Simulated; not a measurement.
System: SrCo₂P₂.

```
Sr Co P
1.0
     3.70842    0.00000    0.00000
     0.00000    3.70842    0.00000
     0.00000    0.00000    9.22295
Sr Co P
2 4 4
Direct
  0.00000 0.00000 0.00000
  0.50000 0.50000 0.50000
  0.00000 0.50000 0.25000
  0.50000 0.00000 0.75000
  0.50000 0.00000 0.25000
  0.00000 0.50000 0.75000
  0.00000 0.00000 0.37442
  0.50000 0.50000 0.87442
  0.00000 0.00000 0.62558
  0.50000 0.50000 0.12558
```

Space group I4/mmm; computed pressure about 30 GPa in this cell; computed without spin polarisation.

Level of theory: DFT PBE, scalar-relativistic, plane waves, PAW.

### What can the converged valence pseudo-density and electron localisation function tell about the bonding?

Co–P (2.18 Å): ρ at the midpoint is about 0.66 e/Å³; the ELF peaks at about 0.75 in the valence shell of P, 0.8 Å from its nucleus, and is about 0.45 at the midpoint.
Sr–Co (2.96 Å): ρ at the midpoint is about 0.17 e/Å³; the ELF is about 0.10 at the midpoint (no localised pair shows between them).

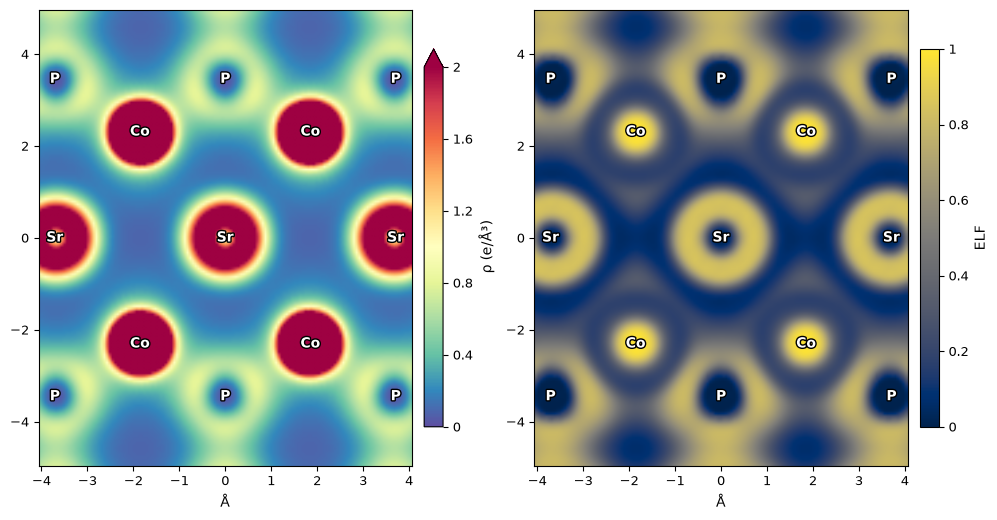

Computed valence pseudo-density and electron localisation function on the (010) plane of the conventional cell, in this order. 

Core electrons are frozen (PAW), and the valence fields are smoothed inside the atomic spheres.

Run time: the PBE cell relaxation behind this (5 atoms in its input) needed 28 s of wall time on 8 threads of Arm Neoverse V1, with a peak memory of 0.69 GiB. Command: `dft run input.yaml --threads 8 --pin off --max-ram 16384MiB --backend cpu --events-out ev --progress --plain --runs-dir out`. The host was shared with other jobs. The program was a development build.
